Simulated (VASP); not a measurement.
System: MoSe₂, space group P6_3/mmc, 6 atoms in the cell.

```
Mo Se
1.0
     3.27846    0.00000    0.00000
    -1.63923    2.83923    0.00000
     0.00000    0.00000   12.72952
Mo Se
2 4
Cartesian
  1.6392 0.9464 9.5471
  0.0000 1.8928 3.1824
  0.0000 1.8928 11.2228
  1.6392 0.9464 4.8581
  0.0000 1.8928 7.8714
  1.6392 0.9464 1.5067
```

Method: PBE, VASP PAW PBE potentials, release 64 (Mo_sv, Se), no spin polarisation, no spin-orbit coupling, 12×12×4 k mesh, 300 eV cutoff, Gaussian smearing of 0.02 eV (VASP).

What will the band structure look like? The path is Γ–M–K–Γ–A–L–H–A|L–M|K–H.

The material is gapped. The gap along this path is 0.73 eV and indirect, from the valence-band top at Γ to the conduction-band bottom between K and Γ; the smallest direct gap is 1.46 eV, at K. The top valence level at Γ is a single band, not degenerate (spin aside). The top valence band spans 1.4 eV and the lowest conduction band 1.7 eV. The direct gaps are 2.64 eV at A, 1.46 eV at K and 2.42 eV at M.

Spin-orbit coupling is left out, which matters for Mo and Se. LDA, GGA and most meta-GGA functionals understate gaps. The cell is at 4 GPa in this functional. The cell was derived from a database entry in an earlier step, so it needn't be the measured one.

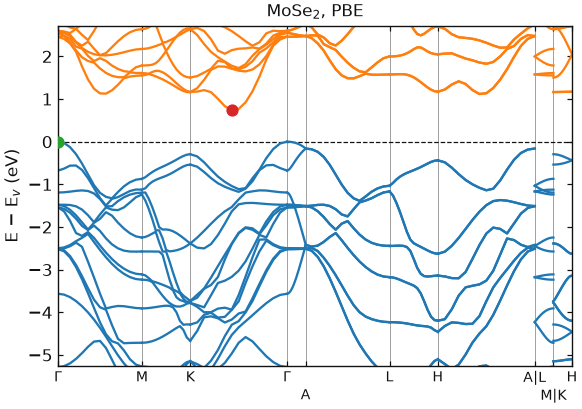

Band structure. Energies are counted from the top of the valence band.

Cost: the PBE band structure behind this (6 atoms in its input) took 74 s (wall time) on 4 MPI ranks of Intel Xeon Platinum 8259CL (Skylake/Cascade Lake). Launch command: `mpirun -np 4 vasp_std > vasp.out`. The host was shared with other jobs, which can slow a run.
